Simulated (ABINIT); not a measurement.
## MgTe: geometry relaxation (part 1 of 3)

- system: MgTe (4 atoms in the cell)
- method: Kohn-Sham DFT of a periodic cell, LDA, PseudoDojo NC SR LDA v0.4.1 standard (ABINIT 10.8.3)

The structure derives from an entry of the Crystallography Open Database. The run did not end well.

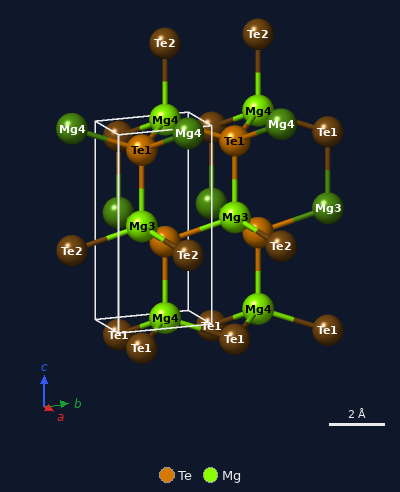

Fig. 1: The structure as given in the input (ball-and-stick view of the cell of the calculation, repeated 1 × 2 × 1, seen slightly off an axis; neighbours outside the cell are drawn fainter; atoms are numbered from 1 in the order of the input). Near neighbours in the crystal (not all of them lie inside the picture): Te has 4 Mg at 2.74 to 2.82 Å; Mg has 4 Te at 2.74 to 2.82 Å.

### Input
```
# Pseudopotentials
pp_dirpath "./"
pseudos "Te.upf, Mg.upf"

# Structure
acell 4.52 4.52 7.33 Angstrom
rprim
     1.0000000000     0.0000000000     0.0000000000
    -0.5000000000     0.8660254038     0.0000000000
     0.0000000000     0.0000000000     1.0000000000
ntypat 2
znucl 52 12
natom 4
typat 1 1 2 2
chkprim 0
chksymtnons 0
tolsym 1.0e-6
xred
            2/3            1/3   0.8850000000
            1/3            2/3   0.3850000000
            2/3            1/3            1/2
            1/3            2/3            0.0

# Plane-wave basis
ecut 42.0
ecutsm 0.5

# k points
kptopt 1
ngkpt 5 5 3
nshiftk 1
shiftk 0.0 0.0 0.0

# Exchange and correlation
ixc 7

# Bands and occupations
nband 32
occopt 3
tsmear 0.05 eV

# SCF cycle
nstep 80
tolvrs 1.0e-12

# Output
iomode 3
prteig 0
prtebands 0
prtwf 0
prtden 0

# Relaxation
ionmov 2
optcell 2
ntime 50
tolmxf 2.0e-5
dilatmx 1.08
```

Run on 1 thread of Arm Neoverse V1, 24 GiB of memory available, shared host.

Run as:
```bash
abinit run.abi > log 2>&1
```

### The program's output
```
.Version 10.8.3 of ABINIT
 Symmetries : space group P6_3 m c (#186); Bravais hP (primitive hexag.)
================================================================================
 Values of the parameters that define the memory need of the present run
     intxc =       0    ionmov =       2      iscf =       7    lmnmax =       6
     lnmax =       6     mgfft =      90  mpssoang =       3    mqgrid =    4365
     natom =       4  nloc_mem =       1    nspden =       1   nspinor =       1
    nsppol =       1      nsym =      12    n1xccc =    2501    ntypat =       2
    occopt =       3   xclevel =       1
       mpw =       14354          nfft =      262440          nkpt =          10
================================================================================
================================================================================

--------------------------------------------------------------------------------
------------- Echo of variables that govern the present computation ------------
--------------------------------------------------------------------------------
 -outvars: echo values of preprocessed input variables --------
            acell      8.5415620891E+00  8.5415620891E+00  1.3851692503E+01 Bohr
              amu      1.27600000E+02  2.43050000E+01
          chkprim           0
      chksymtnons           0
          dilatmx      1.08000000E+00
             ecut      4.20000000E+01 Hartree
           ecutsm      5.00000000E-01 Hartree
           ionmov           2
              ixc           7
         kptrlatt        5    0    0      0    5    0      0    0    3
          kptrlen      4.15550775E+01
            natom           4
            nband          32
            ngfft          54      54      90
             nkpt          10
            nstep          80
             nsym          12
            ntime          50
           ntypat           2
           occopt           3
          optcell           2
           prtden           0
        prtebands           0
           prteig           0
            prtwf           0
            rprim      1.0000000000E+00  0.0000000000E+00  0.0000000000E+00
                      -5.0000000000E-01  8.6602540380E-01  0.0000000000E+00
                       0.0000000000E+00  0.0000000000E+00  1.0000000000E+00
          spgroup         186
           tolmxf      2.00000000E-05
           tolsym      1.00000000E-06
           tolvrs      1.00000000E-12
           tsmear      1.83746611E-03 Hartree
            typat      1  1  2  2
           xangst      2.2600000000E+00  1.3048116084E+00  6.4870500000E+00
                      -8.3636801188E-17  2.6096232168E+00  2.8220500000E+00
                       2.2600000000E+00  1.3048116084E+00  3.6650000000E+00
                      -8.3636801188E-17  2.6096232168E+00  0.0000000000E+00
            xcart      4.2707810446E+00  2.4657365858E+00  1.2258747865E+01
                      -1.5805064829E-16  4.9314731715E+00  5.3329016136E+00
                       4.2707810446E+00  2.4657365858E+00  6.9258462515E+00
                      -1.5805064829E-16  4.9314731715E+00  0.0000000000E+00
             xred      6.6666666667E-01  3.3333333333E-01  8.8500000000E-01
                       3.3333333333E-01  6.6666666667E-01  3.8500000000E-01
                       6.6666666667E-01  3.3333333333E-01  5.0000000000E-01
                       3.3333333333E-01  6.6666666667E-01  0.0000000000E+00
            znucl       52.00000   12.00000

================================================================================

 chkinp: Checking input parameters for consistency.

================================================================================
== DATASET  1 ==================================================================

--- !DatasetInfo
iteration_state: {dtset: 1, }
dimensions: {natom: 4, nkpt: 10, mband: 32, nsppol: 1, nspinor: 1, nspden: 1, mpw: 14354, }
cutoff_energies: {ecut:  42.0, pawecutdg:  -1.0, }
electrons: {nelect:   5.20000000E+01, charge:   0.00000000E+00, occopt:   3.00000000E+00, tsmear:   1.83746611E-03, }
meta: {optdriver: 0, ionmov: 2, optcell: 2, iscf: 7, paral_kgb: 0, }
...

 Exchange-correlation functional for the present dataset will be:
  LDA: Perdew-Wang 92 LSD fit to Ceperley-Alder data - ixc=7
  J.P.Perdew and Y.Wang, PRB 45, 13244 (1992)

 Real(R)+Recip(G) space primitive vectors, cartesian coordinates (Bohr,Bohr^-1):
 R(1)=  8.5415621  0.0000000  0.0000000  G(1)=  0.1170746  0.0675931  0.0000000
 R(2)= -4.2707810  7.3972098  0.0000000  G(2)=  0.0000000  0.1351861  0.0000000
 R(3)=  0.0000000  0.0000000 13.8516925  G(3)=  0.0000000  0.0000000  0.0721933
 Unit cell volume ucvol=  8.7520155E+02 bohr^3
 Angles (23,13,12)=  9.00000000E+01  9.00000000E+01  1.20000000E+02 degrees

 getcut: wavevector=  0.0000  0.0000  0.0000  ngfft=  54  54  90
         ecut(hartree)=     48.989   => boxcut(ratio)=   2.00698

--- Pseudopotential description ------------------------------------------------
- pspini: atom type   1  psp file is ./Te.upf
  52.00000  16.00000  180309                  znucl, zion, pspdat
12 -1012 2 -1 1278                            pspcod,pspxc,lmax,lloc,mmax
     nproj     2     2     2

- pspini: atom type   2  psp file is ./Mg.upf
  12.00000  10.00000  180309                  znucl, zion, pspdat
12 -1012 1 -1 1510                            pspcod,pspxc,lmax,lloc,mmax
     nproj     2     2     0

   4.72062458E+03                                ecore*ucvol(ha*bohr**3)
--------------------------------------------------------------------------------

================================================================================

=== [ionmov= 2] Broyden-Fletcher-Goldfarb-Shanno method (forces)
================================================================================

--- Iteration: ( 1/50) Internal Cycle: (1/1)
--------------------------------------------------------------------------------

---SELF-CONSISTENT-FIELD CONVERGENCE--------------------------------------------

--- !BeginCycle
iteration_state: {dtset: 1, itime: 1, icycle: 1, }
solver: {iscf: 7, nstep: 80, nline: 4, wfoptalg: 0, }
tolerances: {tolvrs: 1.00E-12, }
...

     iter   Etot(hartree)      deltaE(h)  residm     vres2
 ETOT  1  -327.38100357265    -3.274E+02 8.748E-01 1.466E+02
 ETOT  2  -327.94587834254    -5.649E-01 9.362E-03 7.571E+00
 ETOT  3  -327.94708814361    -1.210E-03 1.752E-03 3.024E-01
 ETOT  4  -327.94716794037    -7.980E-05 8.631E-04 1.954E-02
 ETOT  5  -327.94716912545    -1.185E-06 3.230E-04 2.016E-03
 ETOT  6  -327.94716923167    -1.062E-07 1.684E-04 2.467E-04
 ETOT  7  -327.94716924106    -9.398E-09 5.945E-05 1.342E-05
 ETOT  8  -327.94716924173    -6.712E-10 2.924E-05 1.020E-06
 ETOT  9  -327.94716924183    -9.749E-11 1.043E-05 2.568E-08
 ETOT 10  -327.94716924184    -1.040E-11 5.109E-06 1.186E-09
 ETOT 11  -327.94716924184     3.979E-12 2.487E-06 2.820E-11
 ETOT 12  -327.94716924184     1.819E-12 1.311E-06 9.751E-13

 At SCF step   12       vres2   =  9.75E-13 < tolvrs=  1.00E-12 =>converged.

 Cartesian components of stress tensor (hartree/bohr^3)
  sigma(1 1)= -1.23373237E-05  sigma(3 2)=  0.00000000E+00
  sigma(2 2)= -1.23373240E-05  sigma(3 1)=  0.00000000E+00
  sigma(3 3)=  2.97892417E-05  sigma(2 1)=  0.00000000E+00

--- !ResultsGS
iteration_state: {dtset: 1, itime: 1, icycle: 1, }
comment   : Summary of ground state results
lattice_vectors:
- [  8.5415621,   0.0000000,   0.0000000, ]
- [ -4.2707810,   7.3972098,   0.0000000, ]
- [  0.0000000,   0.0000000,  13.8516925, ]
lattice_lengths: [   8.54156,    8.54156,   13.85169, ]
lattice_angles: [ 90.000,  90.000, 120.000, ] # degrees, (23, 13, 12)
lattice_volume:   8.7520155E+02
convergence: {deltae:  1.819E-12, res2:  9.751E-13, residm:  1.311E-06, diffor: null, }
etotal    :  -3.27947169E+02
entropy   :   0.00000000E+00
fermie    :   1.11705103E-01
cartesian_stress_tensor: # hartree/bohr^3
- [ -1.23373237E-05,   0.00000000E+00,   0.00000000E+00, ]
- [  0.00000000E+00,  -1.23373240E-05,   0.00000000E+00, ]
- [  0.00000000E+00,   0.00000000E+00,   2.97892417E-05, ]
pressure_GPa:  -5.0159E-02
xred      :
- [  6.6667E-01,   3.3333E-01,   8.8500E-01, Te]
- [  3.3333E-01,   6.6667E-01,   3.8500E-01, Te]
- [  6.6667E-01,   3.3333E-01,   5.0000E-01, Mg]
- [  3.3333E-01,   6.6667E-01,   0.0000E+00, Mg]
cartesian_forces: # hartree/bohr
- [ -2.52192299E-28,  -1.45603292E-28,  -4.29409229E-03, ]
- [  2.52192299E-28,   1.45603292E-28,  -4.29409229E-03, ]
- [ -5.04384598E-28,  -2.91206583E-28,   4.29409229E-03, ]
- [  5.04384598E-28,   2.91206583E-28,   4.29409229E-03, ]
force_length_stats: {min:   4.29409229E-03, max:   4.29409229E-03, mean:   4.29409229E-03, }
...

 Integrated electronic density in atomic spheres:
 ------------------------------------------------
 Atom  Sphere_radius  Integrated_density
    1        2.00000         12.03004521
    2        2.00000         12.03004521
    3        2.00000          8.30238349
    4        2.00000          8.30238349

---OUTPUT-----------------------------------------------------------------------

 Cartesian coordinates (xcart) [bohr]
  4.27078104455159E+00  2.46573658576612E+00  1.22587478650701E+01
 -1.58050648293128E-16  4.93147317153223E+00  5.33290161361806E+00
  4.27078104455159E+00  2.46573658576612E+00  6.92584625145202E+00
 -1.58050648293128E-16  4.93147317153223E+00  0.00000000000000E+00
 Reduced coordinates (xred)
  6.66666666666667E-01  3.33333333333333E-01  8.85000000000000E-01
  3.33333333333333E-01  6.66666666666667E-01  3.85000000000000E-01
  6.66666666666667E-01  3.33333333333333E-01  5.00000000000000E-01
  3.33333333333333E-01  6.66666666666667E-01  0.00000000000000E+00
 Cartesian forces (fcart) [Ha/bohr]; max,rms= 4.29409E-03 2.47920E-03 (free atoms)
 -2.52192298791764E-28 -1.45603291592359E-28 -4.29409228507314E-03
  2.52192298791764E-28  1.45603291592359E-28 -4.29409228507314E-03
 -5.04384597583528E-28 -2.91206583184718E-28  4.29409228507314E-03
  5.04384597583528E-28  2.91206583184718E-28  4.29409228507314E-03
 Gradient of E wrt nuclear positions in reduced coordinates (gred)
  2.15411617852351E-27 -4.36595968234901E-44  5.94804459119257E-02
 -2.15411617852351E-27  4.36595968234901E-44  5.94804459119257E-02
  4.30823235704702E-27 -8.73191936469802E-44 -5.94804459119257E-02
 -4.30823235704702E-27  8.73191936469802E-44 -5.94804459119257E-02
 Scale of Primitive Cell (acell) [bohr]
  8.54156208910318E+00  8.54156208910318E+00  1.38516925029040E+01
 Real space primitive translations (rprimd) [bohr]
  8.54156208910318E+00  0.00000000000000E+00  0.00000000000000E+00
 -4.27078104455159E+00  7.39720975729835E+00  0.00000000000000E+00
  0.00000000000000E+00  0.00000000000000E+00  1.38516925029040E+01
 Unitary Cell Volume (ucvol) [Bohr^3]=  8.75201549669427E+02
 Angles (23,13,12)= [degrees]
  9.00000000000000E+01  9.00000000000000E+01  1.19999999999554E+02
 Lengths [Bohr]
  8.54156208910318E+00  8.54156208921829E+00  1.38516925029040E+01
 Stress tensor in cartesian coordinates (strten) [Ha/bohr^3]
 -1.23373237410282E-05  0.00000000000000E+00  0.00000000000000E+00
  0.00000000000000E+00 -1.23373239620658E-05  0.00000000000000E+00
  0.00000000000000E+00  0.00000000000000E+00  2.97892416587760E-05
 Total energy (etotal) [Ha]= -3.27947169241837E+02

--- Iteration: ( 2/50) Internal Cycle: (1/1)
--------------------------------------------------------------------------------

---SELF-CONSISTENT-FIELD CONVERGENCE--------------------------------------------

--- !BeginCycle
iteration_state: {dtset: 1, itime: 2, icycle: 1, }
solver: {iscf: 7, nstep: 80, nline: 4, wfoptalg: 0, }
tolerances: {tolvrs: 1.00E-12, }
...

     iter   Etot(hartree)      deltaE(h)  residm     vres2
 ETOT  1  -327.94711724679    -3.279E+02 1.606E-02 1.538E+00
 ETOT  2  -327.94725170598    -1.345E-04 8.585E-04 8.854E-02
 ETOT  3  -327.94726747084    -1.576E-05 4.739E-04 7.887E-03
 ETOT  4  -327.94726826253    -7.917E-07 4.062E-05 3.597E-04
 ETOT  5  -327.94726828390    -2.137E-08 2.849E-07 1.734E-05
 ETOT  6  -327.94726828510    -1.200E-09 4.038E-08 1.512E-06
 ETOT  7  -327.94726828517    -7.174E-11 5.461E-09 1.166E-07
 ETOT  8  -327.94726828516     5.230E-12 9.138E-09 7.844E-09
 ETOT  9  -327.94726828515     1.228E-11 1.160E-09 2.482E-10
 ETOT 10  -327.94726828517    -1.376E-11 2.170E-09 8.378E-12
 ETOT 11  -327.94726828516     2.331E-12 2.603E-10 5.837E-13

 At SCF step   11       vres2   =  5.84E-13 < tolvrs=  1.00E-12 =>converged.

 Cartesian components of stress tensor (hartree/bohr^3)
  sigma(1 1)= -1.02108768E-05  sigma(3 2)=  0.00000000E+00
  sigma(2 2)= -1.02108771E-05  sigma(3 1)=  0.00000000E+00
  sigma(3 3)=  2.59253423E-05  sigma(2 1)=  0.00000000E+00

--- !ResultsGS
iteration_state: {dtset: 1, itime: 2, icycle: 1, }
comment   : Summary of ground state results
lattice_vectors:
- [  8.5447235,   0.0000000,   0.0000000, ]
- [ -4.2723617,   7.3999476,   0.0000000, ]
- [  0.0000000,   0.0000000,  13.8393136, ]
lattice_lengths: [   8.54472,    8.54472,   13.83931, ]
lattice_angles: [ 90.000,  90.000, 120.000, ] # degrees, (23, 13, 12)
lattice_volume:   8.7506680E+02
convergence: {deltae:  2.331E-12, res2:  5.837E-13, residm:  2.603E-10, diffor: null, }
etotal    :  -3.27947268E+02
entropy   :   0.00000000E+00
fermie    :   1.11611397E-01
cartesian_stress_tensor: # hartree/bohr^3
- [ -1.02108768E-05,   0.00000000E+00,   0.00000000E+00, ]
- [  0.00000000E+00,  -1.02108771E-05,   0.00000000E+00, ]
- [  0.00000000E+00,   0.00000000E+00,   2.59253423E-05, ]
pressure_GPa:  -5.3974E-02
xred      :
- [  6.6667E-01,   3.3333E-01,   8.8469E-01, Te]
- [  3.3333E-01,   6.6667E-01,   3.8469E-01, Te]
- [  6.6667E-01,   3.3333E-01,   5.0031E-01, Mg]
- [  3.3333E-01,   6.6667E-01,   3.1000E-04, Mg]
cartesian_forces: # hartree/bohr
- [ -5.04197984E-28,  -2.91098842E-28,  -3.85083470E-03, ]
- [  5.04197984E-28,   2.91098842E-28,  -3.85083470E-03, ]
- [ -0.00000000E+00,  -0.00000000E+00,   3.85083470E-03, ]
- [ -0.00000000E+00,  -0.00000000E+00,   3.85083470E-03, ]
force_length_stats: {min:   3.85083470E-03, max:   3.85083470E-03, mean:   3.85083470E-03, }
...

 Integrated electronic density in atomic spheres:
 ------------------------------------------------
 Atom  Sphere_radius  Integrated_density
    1        2.00000         12.03137169
    2        2.00000         12.03137169
    3        2.00000          8.30155340
    4        2.00000          8.30155340

---OUTPUT-----------------------------------------------------------------------
```

The LDA cell relaxation behind this (4 atoms in its input) was stopped at its time limit after 25 min of wall time on one thread of Arm Neoverse V1. The machine was shared, so the time is rough.
